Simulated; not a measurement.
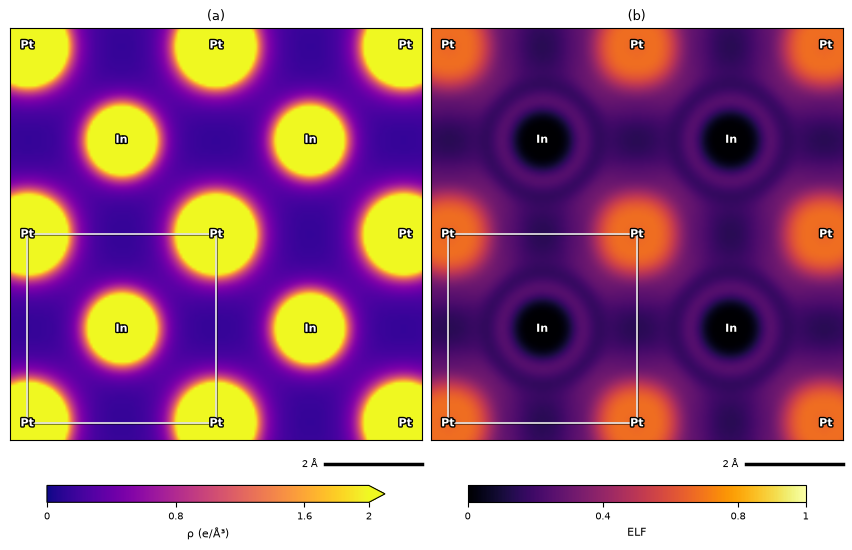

The picture shows: InPt3. (a) valence electron density; (b) ELF on the (001) plane of the conventional cell.

Space group Pm-3m; computed pressure about 28 GPa in this cell.

All numbers below come from Kohn-Sham DFT of a periodic cell, PBE, built-in PAW.

Core electrons are frozen (PAW), and the valence fields are smoothed inside the atomic spheres.

```cif
data_structure
_symmetry_space_group_name_H-M 'P 1'
_symmetry_Int_Tables_number 1
_cell_length_a 3.9066
_cell_length_b 3.9066
_cell_length_c 3.9066
_cell_angle_alpha 90.000
_cell_angle_beta 90.000
_cell_angle_gamma 90.000
_cell_volume 59.62
loop_
_atom_site_label
_atom_site_type_symbol
_atom_site_fract_x
_atom_site_fract_y
_atom_site_fract_z
_atom_site_occupancy
Pt1 Pt 0.50000 0.00000 0.50000 1
Pt2 Pt 0.00000 0.50000 0.50000 1
Pt3 Pt 0.50000 0.50000 0.00000 1
In1 In 0.00000 0.00000 0.00000 1
```

Question: Describe what can be read from this map.

Answer:
- The section cuts through Pt and In sites.
- In–Pt (2.76 Å): ρ is about 0.33 e/Å³ halfway; the ELF is about 0.25 at the midpoint (no localised pair shows between them).
- Between the atoms the lowest density in this plane is 0.15 e/Å³.
- The features right at Pt lie inside the PAW spheres, where the map follows smoothed inner orbitals and isn't to be read closely.

Question: Does the calculation give a band gap?

Answer: It has no gap at the Fermi level at this level of theory.

The PBE single point behind this (4 atoms in its input) took 2.2 s of wall time on 2 threads of Arm Neoverse V1, with a peak memory of 0.35 GiB. The command was `dft run input.yaml --threads 2 --pin off --max-ram 5120MiB --backend cpu --events-out ev --progress --plain --runs-dir out`. The host was shared, so the time is rough. The program was a development build.
